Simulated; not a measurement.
System: Be₂Ag, space group Fd-3m (No. 227).

The cell holds 6 atoms.

Method: volume and cell lengths of one structure relaxed by several density functionals; plane waves with PAW datasets, Γ-centred k mesh. All runs: no spin polarisation.

```
       setting     value
   occupations  Gaussian
smearing width    0.1 eV
```

The space group named is that of the starting cell.

What does the calculation give for the volume by functional? The cases: PBE; PBE+D3(BJ); PBEsol.

PBE+D3(BJ) gives 10.416 Å³/atom, PBEsol 10.623 Å³/atom and PBE 10.965 Å³/atom.

```
functional  volume (Å³/atom)
       PBE            10.965
PBE+D3(BJ)            10.416
    PBEsol            10.623
```

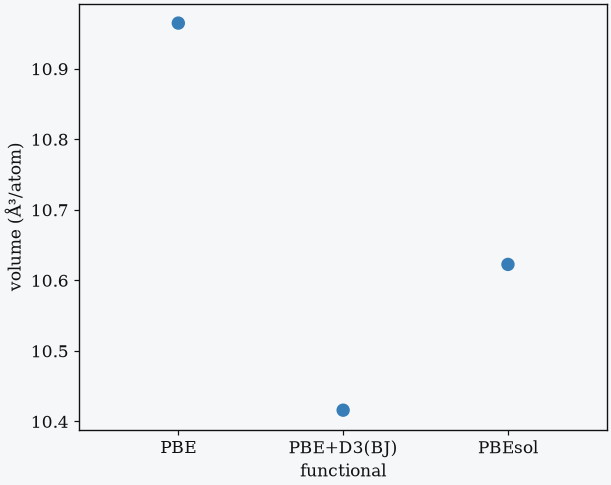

Time and hardware: 3 of the runs behind this (inputs of 6 atoms) needed 15 to 26 s of wall time each, on one thread of Arm Neoverse V1. The hosts were shared, and the program was a development build.
